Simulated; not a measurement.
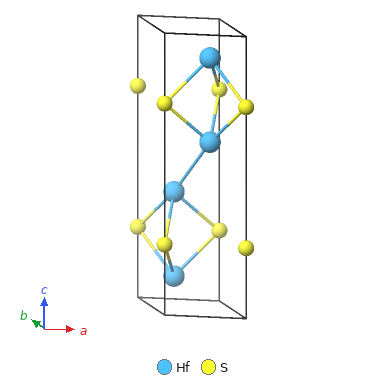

System: Hf₂S, space group P6_3/mmc (No. 194). The picture shows the conventional cell.

Starting cell:
```
Hf S
1.0
     3.38820    0.00000    0.00000
    -1.69410    2.93420    0.00000
     0.00000    0.00000   11.80500
Hf S
4 2
Direct
  0.66667 0.33333 0.89940
  0.33333 0.66667 0.39940
  0.66667 0.33333 0.60060
  0.33333 0.66667 0.10060
  0.00000 0.00000 0.75000
  0.00000 0.00000 0.25000
```

Calculation: volume, enthalpy and cell of a crystal along a series of hydrostatic pressures at zero temperature, keeping its symmetry; changes are against the given cell; the k mesh follows the cell and the gap; plane waves with PAW datasets, Γ-centred k mesh. Level: PBE, no spin polarisation.

- wave cutoff: 420 eV
- occupations: Gaussian
- k mesh at zero pressure: 12×12×4
- smearing width at zero pressure: 0.1 eV

The change of b equals the change of a.

Predict the volume change and change of a against applied pressure. The applied pressure takes the values −2, 0, 2, 5, 10, 20, 40 GPa.

The volume change falls from 1.59 % at applied pressure −2 GPa to −18.77 % at 40 GPa. The change of a falls from 0.61 % at applied pressure −2 GPa to −7.99 % at 40 GPa. The solid is metallic at every point.

```json
{"applied pressure (GPa)": "-2", "volume change (%)": "1.59", "change of a (%)": "0.61"}
{"applied pressure (GPa)": "0", "volume change (%)": "0.00", "change of a (%)": "0.00"}
{"applied pressure (GPa)": "2", "volume change (%)": "-1.53", "change of a (%)": "-0.63"}
{"applied pressure (GPa)": "5", "volume change (%)": "-3.54", "change of a (%)": "-1.39"}
{"applied pressure (GPa)": "10", "volume change (%)": "-6.54", "change of a (%)": "-2.62"}
{"applied pressure (GPa)": "20", "volume change (%)": "-11.47", "change of a (%)": "-4.72"}
{"applied pressure (GPa)": "40", "volume change (%)": "-18.77", "change of a (%)": "-7.99"}
```

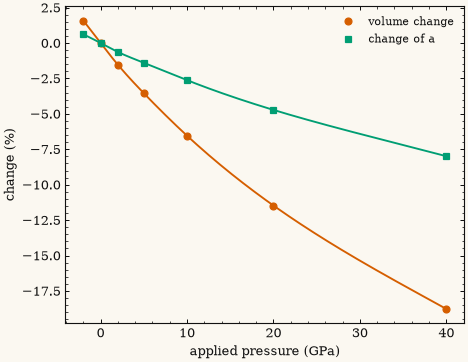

Timing: 7 timed runs behind this (inputs of 6 atoms) needed 2.4 to 4.1 min of wall time each (median 2.8 min), on one thread of Arm Neoverse V1 or Intel Xeon Platinum 8175M (Skylake/Cascade Lake). Of these: PBE cell relaxation, 4.1 min. Launch command: `dft run input.yaml --threads 1 --pin off --max-ram 2560MiB --backend cpu --events-out ev --progress --plain --runs-dir out`. The hosts were shared, and the program was a development build.
